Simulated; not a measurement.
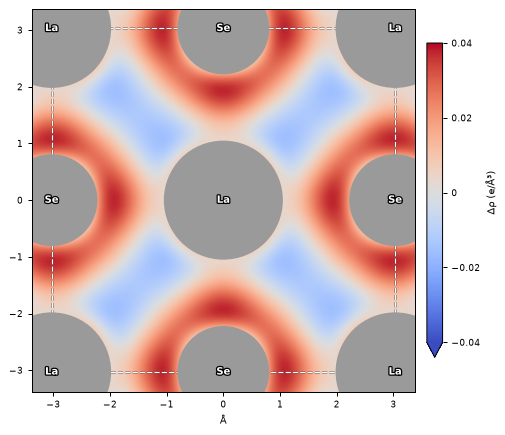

Figure 1: LaSe. Deformation density (self-consistent density less superposed neutral spherical atoms): a map on the (010) plane of the conventional cell, with grey discs over the atomic cores. Cores are masked to 1.0 Å (La) and 0.8 Å (Se).

Space group Fm-3m.

Theory: DFT PBE, scalar-relativistic, plane waves, PAW.

Core electrons are frozen (PAW), so the fields are smoothed inside the atomic spheres.

The calculation's input:

```
crystal:
  lattice:
    - [0.0, 3.03, 3.03]
    - [3.03, 0.0, 3.03]
    - [3.03, 3.03, 0.0]
  atoms:
    - { symbol: La, position: [0.0, 0.0, 0.0] }
    - { symbol: Se, position: [0.5, 0.5, 0.5] }
basis:
  ecutwfc: 420
  fft_grid_basis: typed
kpoints:
  mp_grid: { grid: [10, 10, 10] }
hamiltonian:
  xc: pbe
  pseudopotentials: { kind: paw }
scf:
  occupations: { method: gaussian, width: 0.05 }
output:
  forces: true
  stress: true
  eigenvalues: true
  bader: true
  write_density: true
  volumetric_format: npy
  elf: true
```

Command:

```sh
dft run input.yaml --threads 1 --pin off --max-ram 3072MiB --backend cpu --events-out ev --progress --plain --runs-dir out
```

The picture shows the conventional cell (a = 6.06 Å, b = 6.06 Å, c = 6.06 Å, α = 90.00°, β = 90.00°, γ = 90.00°).

Where does charge go when the atoms form this crystal?

La–Se (3.03 Å): Δρ is +0.019 e/Å³ at the midpoint, so little or no bond charge builds up halfway. Over the whole cell, outside the masked cores, the largest gain, 0.04 e/Å³, lies 1.1 Å from a selenium nucleus, and the largest loss, 0.017 e/Å³, lies 1.6 Å from a lanthanum nucleus. The rearranged charge, half the integral of |Δρ|, is about 0.17 e an atom. Bader charges: La +1.45 and Se −1.45 e.

Cost of the run: 8.4 s on 1 thread of Arm Neoverse V2, on a shared host, peak memory 0.35 GiB.
